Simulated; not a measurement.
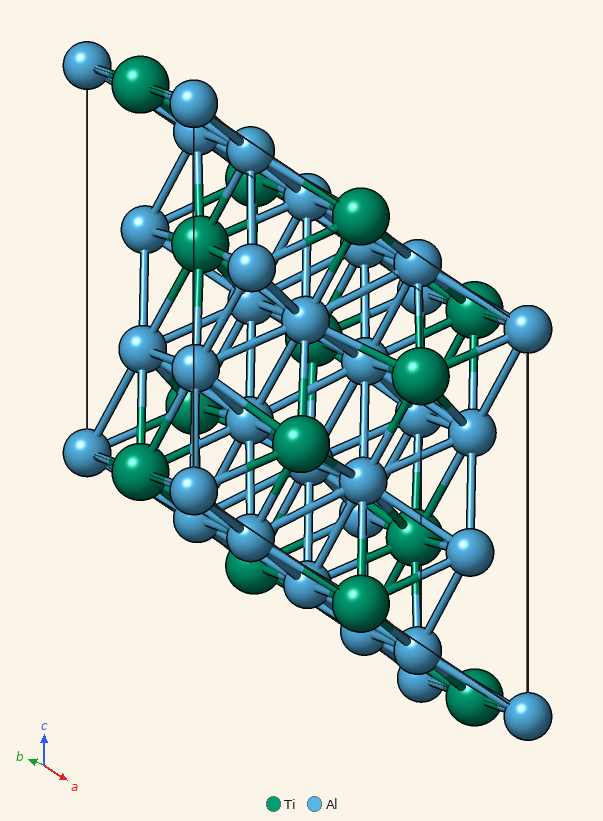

An orthographic ball-and-stick view of the structure, from a general direction. The parallelepiped is the conventional unit cell. Cell: a = 9.748 Å, b = 5.628 Å, c = 8.575 Å, α = 90.00°, β = 124.64°, γ = 90.00°.

Caption:

The material is TiAl$_{3}$. It is base-centred monoclinic, space group C2/m (No. 12). Cell content 6 Ti, 18 Al; Z = 6. Within bonding distance, the neighbour counts come to Ti 11 to 12 (mean 11.3) and Al 12. Some metal-metal contacts may not be counted.

Provenance: a structure based on an entry of the Materials Project. It was relaxed with DFT PBE, scalar-relativistic, plane waves, PAW under a constraint or pressure on the cell, so some stress remains.

Run time: the PBE cell relaxation behind this (24 atoms in its input) took 64 s on 4 threads of Intel Xeon 6975P-C (Granite Rapids), with a peak memory of 1.7 GiB. The host was shared, and the program was a development build.
